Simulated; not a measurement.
# From TaN to HfN

System: TaN (P6₃/mmc, 4 atoms in the cell).
Method of the first run: DFT r2SCAN, scalar-relativistic, plane waves, PAW, no spin polarisation.
System of the second run: HfN (P6₃/mmc, 4 atoms in the cell).

On the first run: The structure was made by swapping elements on the sites of another compound; it need not be a known phase. On the second run: The structure derives from a Materials Project entry. Text and figures count atoms from 1; the logs count them from 0 in places.

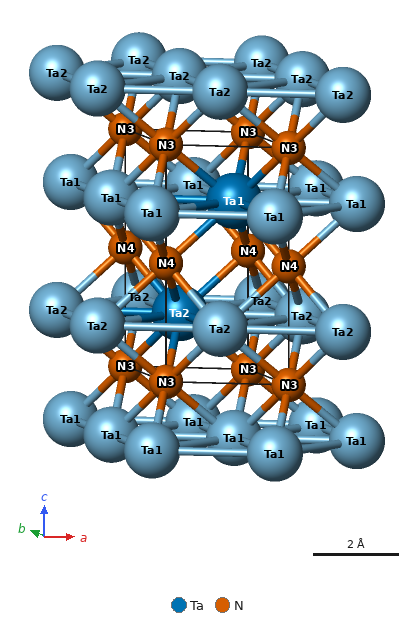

**Figure 1.** The structure as given in the input (ball-and-stick view of the cell of the calculation, seen slightly off an axis; neighbours outside the cell are drawn fainter; atoms are numbered from 1 in the order of the input). An atom can appear more than once, as a periodic image.

## Input, the first run
```yaml
crystal:
  lattice:
    - [2.9473658333, 0.0, 0.0]
    - [-1.4736829166, 2.5524936859, 0.0]
    - [0.0, 0.0, 5.6388227308]
  atoms:
    - { symbol: Ta, position: [0.6666666667, 0.3333333333, 0.75] }
    - { symbol: Ta, position: [0.3333333333, 0.6666666667, 0.25] }
    - { symbol: "N", position: [0.0, 0.0, 0.0] }
    - { symbol: "N", position: [0.0, 0.0, 0.5] }
basis:
  ecutwfc: 500
kpoints:
  mp_grid: { grid: [18, 18, 8] }
hamiltonian:
  xc: r2scan
scf:
  occupations: { method: gaussian, width: 0.1 }
output:
  forces: true
  stress: true
  eigenvalues: true
relax:
  adjacent_minimum: "off"
  f_tol: 0.01
  max_steps: 60
  cell: { stress_tol: 0.1 }
```

Launched with:
```bash
dft run input.yaml --threads 1 --pin off --max-ram 2560MiB --backend cpu --events-out ev --progress --plain --runs-dir out
```

Hardware: 1 thread of Arm Neoverse V2, 24 GiB of memory available, shared host.

## Output, shortened to warnings, some set-up lines, iterations and results (the first run)
```
Basis set: ecut = 500 eV, 1089 PW (Γ), exchange–correlation on 96×96×180 points (64 copies of the dense FFT grid, shifted against one another)
Symmetry: 24 space group operations
k-points: 185 of 2592
Initial density: superposition of atomic densities (neutral atoms: chi_scale 0, normalization atom), corrected by the library's trained network
[...]
SCF iter   1: F=—  HF=-20663.017519 eV  |F-HF|=—  |Δ(HF+E_count)|=         —  Δρ=1.38e-2  dr2=3.53e-2  dr2_τ=2.77e-1  ethr=1.77e-3  ⟨swp⟩=5.4  Hψ=18473  notcnv=0
SCF iter   2: F=—  HF=-20663.234034 eV  |F-HF|=—  |Δ(HF+E_count)|=   2.17e-1  Δρ=1.05e-2  dr2=2.49e-2  dr2_τ=1.26e-3  ethr=9.81e-5  ⟨swp⟩=2.5  Hψ=8955  notcnv=0
SCF iter   3: F=—  HF=-20663.247624 eV  |F-HF|=—  |Δ(HF+E_count)|=   1.36e-2  Δρ=4.48e-3  dr2=8.25e-3  dr2_τ=2.33e-3  ethr=6.93e-5  ⟨swp⟩=2.0  Hψ=6417  notcnv=0
SCF iter   4: F=—  HF=-20663.246959 eV  |F-HF|=—  |Δ(HF+E_count)|=   6.64e-4  Δρ=3.30e-3  dr2=4.08e-3  dr2_τ=2.74e-4  ethr=2.29e-5  ⟨swp⟩=2.4  Hψ=5683  notcnv=0
SCF iter   5: F=—  HF=-20663.246400 eV  |F-HF|=—  |Δ(HF+E_count)|=   5.59e-4  Δρ=4.07e-4  dr2=5.73e-5  dr2_τ=2.65e-6  ethr=1.13e-5  ⟨swp⟩=2.0  Hψ=5872  notcnv=0
[... 21 lines ...]
SCF iter   1: F=—  HF=-20663.246596 eV  |F-HF|=—  |Δ(HF+E_count)|=         —  Δρ=4.36e-6  dr2=9.26e-10  dr2_τ=6.72e-9  ethr=2.76e-9  ⟨swp⟩=4.3  Hψ=33475  notcnv=0
SCF iter   2: F=—  HF=-20663.246596 eV  |F-HF|=—  |Δ(HF+E_count)|=   5.61e-9  Δρ=2.32e-6  dr2=3.04e-10  dr2_τ=2.90e-10  ethr=2.57e-12  ⟨swp⟩=2.4  Hψ=7339  notcnv=0
SCF iter   3: F=-20663.246596 eV  HF=-20663.246596 eV  |F-HF|=2.55e-11  |Δ(HF+E_count)|=  5.78e-10  Δρ=3.29e-7  dr2=3.79e-11  dr2_τ=1.47e-11  ethr=1.00e-12  ⟨swp⟩=5.8  …
SCF 4 converged in 3 iterations: F = -20663.246596 eV  dr2 = 3.79e-11
relax step   4: F+E_penalty+E_count = -20663.24659624 eV  Δ(F+E_penalty+E_count) = +2.528e-5 eV  max|allowed force component| = 3.469e-17 eV/Å  Δτ_max = 0.0000 Å  P = +0.061 …
basis re-selected at this cell: Δ(F+E_penalty+E_count) = +2.528e-5 eV, ΔP = +0.000 GPa vs the last step (what re-selecting the basis moved, of the pressure what is left beyond the Pulay correction that the steps carried, after the strain that the cell walked since its last selection, with what the …
SCF converged after 3 iterations
Free energy (F): -20663.246596 eV
Harris-Foulkes:  -20663.246596 eV  (|F-HF|=2.55e-11)
Internal energy: -20663.243201 eV  (E = F + TS)
E sigma→0 (E₀):  -20663.244899 eV
Entropy (-TS):   -0.003395 eV (-0.849 meV/atom)
Fermi energy:    21.157101 eV
--- Per-component energies (eV) ---
  E_band       = -120.456766
  E_kinetic    = 1005.310925
  E_local      = -1163.163743  (includes V_loc(G=0)·N_el)
  E_nonlocal   = 118.932997
  E_hartree    = 392.939628
  E_xc         = -532.069620
  E_vxc        = -617.556699  (∫ρ·V_xc dr)
  E_paw        = -17104.577760  (= ΣΔE_a)
  E_vpaw       = -281.472727  (= ΣTr[D̂ρ^β])
  E_aug_tail   = 0.000184  (compensation charges beyond the density's cutoff)
  E_vtau       = 31.613055  (kinetic-family band-sum trace: ∫τ·v_τ [+ j·A + Jᵃ·Aᵃ] dr)
  E_ewald      = -3379.044122
  E_core_change = -1.571690  (= ΣΔE_core)
  E_smearing   = -0.003395  (= −TS)
  E_closure    = 0.000000  (closes the sum)
  Σ components = -20663.246596   (vs F -20663.246596, Δ=0.00e0)
--- Forces (eV/Å), atoms counted from 1 ---
  atom   1  Ta     0.00000000     0.00000000     0.00000000
  atom   2  Ta    -0.00000000    -0.00000000    -0.00000000
  atom   3  N      0.00000000    -0.00000000     0.00000000
  atom   4  N      0.00000000     0.00000000     0.00000000
  max |Σ_I F_I| component: 9.25e-18 eV/Å
--- Stress (GPa, compression-positive) ---
        0.065661      -0.000000       0.000000
       -0.000000       0.065661       0.000000
        0.000000       0.000000       0.051484
  P = ⅓ Tr σ = 0.0609 GPa (0.609 kbar)
--- Relaxed structure (3 steps of the walk, 2 accepted, 1 SCFs on fresh bases) ---
  F+E_penalty+E_count = -20663.24659624 eV   max|allowed force component| = 3.469e-17 eV/Å   (the final SCF, on the basis selected at the relaxed cell)
  cell:  # Å, volume = 42.3733 Å³
    - [2.9477266560820485, -2.8871056937084994e-11, -6.735795030121482e-31]
    - [-1.4738633280160214, 2.5528061675940448, 5.953934853452369e-20]
[...]
```

The input of the second run differs as follows (lines with − go, lines with + come):
```diff
-    - [2.9473658333, 0.0, 0.0]
-    - [-1.4736829166, 2.5524936859, 0.0]
-    - [0.0, 0.0, 5.6388227308]
+    - [3.1339080219, 0.0, 0.0]
+    - [-1.566954011, 2.7140439601, 0.0]
+    - [0.0, 0.0, 5.41676772]
-    - { symbol: Ta, position: [0.6666666667, 0.3333333333, 0.75] }
-    - { symbol: Ta, position: [0.3333333333, 0.6666666667, 0.25] }
+    - { symbol: Hf, position: [0.66666667, 0.33333333, 0.75] }
+    - { symbol: Hf, position: [0.33333333, 0.66666667, 0.25] }
+  write_density: true
+  write_potential: true
+  elf: true
+  volumetric_format: npy
-  f_tol: 0.01
-  max_steps: 60
-  cell: { stress_tol: 0.1 }
+  f_tol: 0.005
+  max_steps: 80
+  cell: { stress_tol: 0.05 }
```

Predict how the results change.

The total energies belong to different systems, so their difference says nothing on which is more stable or more accurate. The volume per atom goes from 10.59 to 11.61 Å³. The SCF takes 30 iterations over all geometry steps against 23. On the same kind of shared host the second run took about 2 times as long.

## Output, shortened to warnings, some set-up lines, iterations and results (the second run)
```
Basis set: ecut = 500 eV, 1159 PW (Γ), exchange–correlation on 96×96×160 points (64 copies of the dense FFT grid, shifted against one another)
Symmetry: 24 space group operations
k-points: 185 of 2592
Initial density: superposition of atomic densities (neutral atoms: chi_scale 0, normalization atom), corrected by the library's trained network
[...]
SCF iter   1: F=—  HF=-32243.099807 eV  |F-HF|=—  |Δ(HF+E_count)|=         —  Δρ=1.37e-2  dr2=7.20e-2  dr2_τ=2.92e-1  ethr=1.77e-3  ⟨swp⟩=5.1  Hψ=22745  notcnv=0  defer=94
SCF iter   2: F=—  HF=-32243.222511 eV  |F-HF|=—  |Δ(HF+E_count)|=   1.23e-1  Δρ=8.29e-3  dr2=3.31e-2  dr2_τ=2.12e-3  ethr=1.16e-4  ⟨swp⟩=2.0  Hψ=15224  notcnv=0  defer=316
SCF iter   3: F=—  HF=-32243.218163 eV  |F-HF|=—  |Δ(HF+E_count)|=   4.35e-3  Δρ=5.21e-3  dr2=9.38e-3  dr2_τ=8.46e-4  ethr=5.33e-5  ⟨swp⟩=2.0  Hψ=10358  notcnv=0  defer=316
SCF iter   4: F=—  HF=-32243.218042 eV  |F-HF|=—  |Δ(HF+E_count)|=   1.21e-4  Δρ=2.10e-3  dr2=1.95e-3  dr2_τ=9.43e-5  ethr=1.51e-5  ⟨swp⟩=1.2  Hψ=7114  notcnv=0  defer=313
SCF iter   5: F=—  HF=-32243.217943 eV  |F-HF|=—  |Δ(HF+E_count)|=   9.84e-5  Δρ=4.53e-4  dr2=1.24e-4  dr2_τ=2.84e-6  ethr=3.15e-6  ⟨swp⟩=2.0  Hψ=10935  notcnv=0  defer=313
[... 28 lines ...]
SCF iter   3: F=—  HF=-32243.220720 eV  |F-HF|=—  |Δ(HF+E_count)|=   4.72e-7  Δρ=2.37e-6  dr2=1.43e-10  dr2_τ=7.61e-10  ethr=6.95e-12  ⟨swp⟩=2.0  Hψ=12418  notcnv=0
SCF iter   4: F=—  HF=-32243.220720 eV  |F-HF|=—  |Δ(HF+E_count)|=   9.40e-9  Δρ=3.92e-7  dr2=4.57e-11  dr2_τ=1.81e-11  ethr=1.00e-12  ⟨swp⟩=6.5  Hψ=37400  notcnv=0
SCF iter   5: F=-32243.220720 eV  HF=-32243.220720 eV  |F-HF|=5.09e-11  |Δ(HF+E_count)|=  7.28e-12  Δρ=2.44e-7  dr2=1.37e-11  dr2_τ=3.35e-12  ethr=1.00e-12  ⟨swp⟩=5.8  …
SCF 4 converged in 5 iterations: F = -32243.220720 eV  dr2 = 1.37e-11
relax step   4: F+E_penalty+E_count = -32243.22071996 eV  Δ(F+E_penalty+E_count) = -1.034e-4 eV  max|allowed force component| = 1.133e-16 eV/Å  Δτ_max = 0.0000 Å  P = -0.035 …
basis re-selected at this cell: Δ(F+E_penalty+E_count) = -1.034e-4 eV, ΔP = -0.001 GPa vs the last step (what re-selecting the basis moved, of the pressure what is left beyond the Pulay correction that the steps carried, after the strain that the cell walked since its last selection, with what the …
SCF converged after 5 iterations
Free energy (F): -32243.220720 eV
Harris-Foulkes:  -32243.220720 eV  (|F-HF|=5.09e-11)
Internal energy: -32243.218231 eV  (E = F + TS)
E sigma→0 (E₀):  -32243.219476 eV
Entropy (-TS):   -0.002489 eV (-0.622 meV/atom)
Fermi energy:    23.287536 eV
--- Per-component energies (eV) ---
  E_band       = 310.986758
  E_kinetic    = 1115.041919
  E_local      = -9491.909939  (includes V_loc(G=0)·N_el)
  E_nonlocal   = -2406.457386
  E_hartree    = 4505.746193
  E_xc         = -689.399844
  E_vxc        = -760.092266  (∫ρ·V_xc dr)
  E_paw        = -14161.661394  (= ΣΔE_a)
  E_vpaw       = 2804.509408  (= ΣTr[D̂ρ^β])
  E_aug_tail   = 0.000034  (compensation charges beyond the density's cutoff)
  E_vtau       = 38.402764  (kinetic-family band-sum trace: ∫τ·v_τ [+ j·A + Jᵃ·Aᵃ] dr)
  E_ewald      = -11115.161730
  E_core_change = 0.583914  (= ΣΔE_core)
  E_smearing   = -0.002489  (= −TS)
  E_closure    = 0.000000  (closes the sum)
  Σ components = -32243.220720   (vs F -32243.220720, Δ=0.00e0)
--- Forces (eV/Å), atoms counted from 1 ---
  atom   1  Hf     0.00000000     0.00000000     0.00000000
  atom   2  Hf    -0.00000000    -0.00000000    -0.00000000
  atom   3  N     -0.00000000    -0.00000000    -0.00000000
  atom   4  N     -0.00000000    -0.00000000     0.00000000
  max |Σ_I F_I| component: 6.48e-17 eV/Å
--- Stress (GPa, compression-positive) ---
       -0.029331       0.000000      -0.000000
        0.000000      -0.029331       0.000000
       -0.000000       0.000000      -0.045720
  P = ⅓ Tr σ = -0.0348 GPa (-0.348 kbar)
--- Relaxed structure (3 steps of the walk, 2 accepted, 1 SCFs on fresh bases) ---
  F+E_penalty+E_count = -32243.22071996 eV   max|allowed force component| = 1.133e-16 eV/Å   (the final SCF, on the basis selected at the relaxed cell)
  cell:  # Å, volume = 46.4513 Å³
    - [3.1443010834661806, 2.8963192273322146e-11, 0.0]
    - [-1.5721505417581734, 2.7230446154141656, 0.0]
    - [0.0, 0.0, 5.425244970693794]
  atoms:
[...]
```

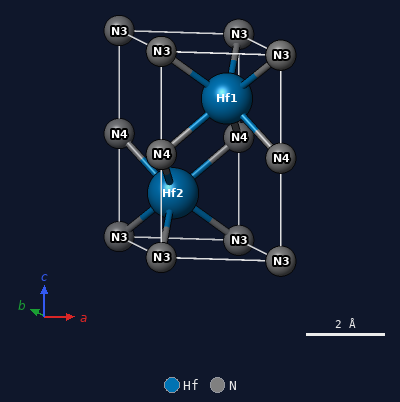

**Figure 2.** The input structure of the second run (ball-and-stick view of the cell of the calculation, seen slightly off an axis; atoms are numbered from 1 in the order of the input). An atom can appear more than once, as a periodic image.

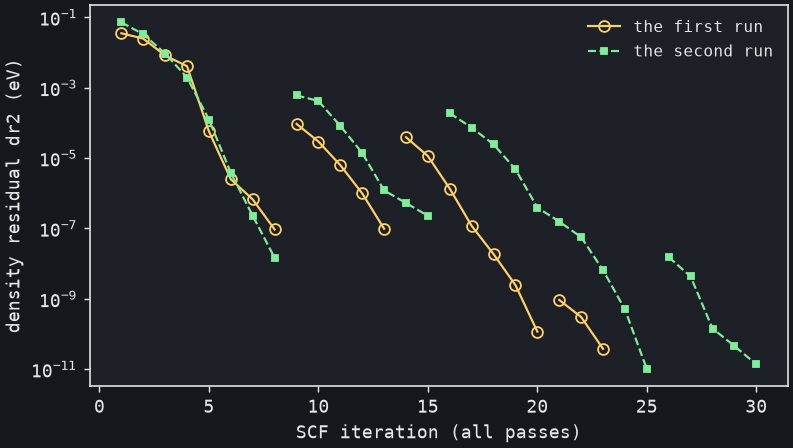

**Figure 3.** Convergence of the two runs: density residual dr2 against the SCF iteration. A break in a curve parts two SCF passes. The first run takes 23 iterations in all, and the second run takes 30.

## The two runs side by side

```csv
quantity,the first run,the second run
outcome,converged,converged
free energy per atom (eV),−5165.8116,−8060.8052
"energy per atom, smearing taken to zero (eV)",−5165.8112,−8060.8049
gap on the mesh (eV),0.00,0.00
pressure (GPa),0.06,−0.03
volume per atom (Å³),10.59,11.61
largest force (eV/Å),0.000,0.000
SCF iterations,23,30
irreducible k-points,185,185
wall time (shared host),87 s,2.8 min
```

For the first run: Spin–orbit coupling is left out, which matters for Ta. For the second run: Spin–orbit coupling is left out, which matters for Hf.
